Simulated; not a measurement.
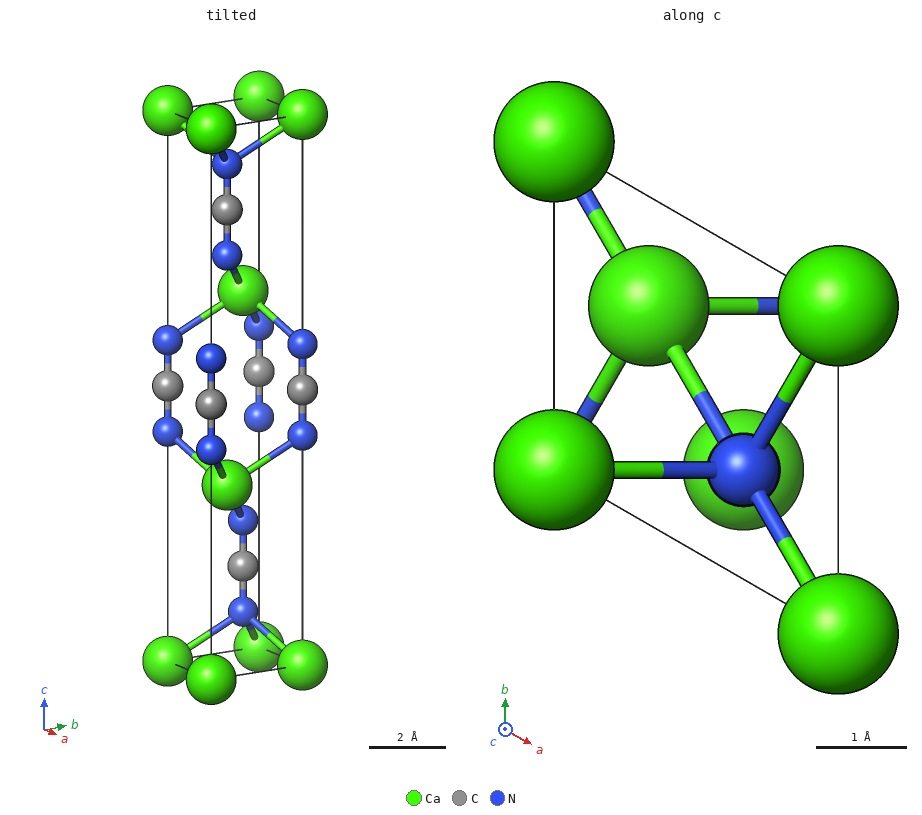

We look at a ball-and-stick model of the crystal slightly off an axis and along the c axis. Thin lines show the conventional unit cell, with boundary atoms drawn in all their periodic places.

The material is CaCN2. Its lattice is rhombohedral (trigonal R), its space group R-3m (No. 166). In terms of structure types, this is delafossite (3R) type. Content of the cell: 3 Ca, 3 C, 6 N (Z = 3). The Ca atoms are each bonded to six N in a distorted octahedral arrangement at about 2.4 Å. Each C atom is coordinated by two N in a linear arrangement at about 1.2 Å. Each N has three Ca and one C in a distorted tetrahedral arrangement (about 2.4 Å to Ca, 1.2 Å to C). With all bonds counted the structure is a three-dimensional framework. Leaving out the bonds to Ca, what remains is separate CN2 groups.

Starting structure: a structure as deposited in the Crystallography Open Database. Earlier steps of the study may have refined or changed the cell and positions. It went into a calculation with the program.

Cost: the run behind this (4 atoms in its input) needed 57 s on 2 threads of Arm Neoverse V1. The command was `dft run input.yaml --threads 2 --pin off --max-ram 2211MiB --backend cpu --events-out ev --progress --plain --runs-dir out`. The host was shared with other jobs. The program was a development build.
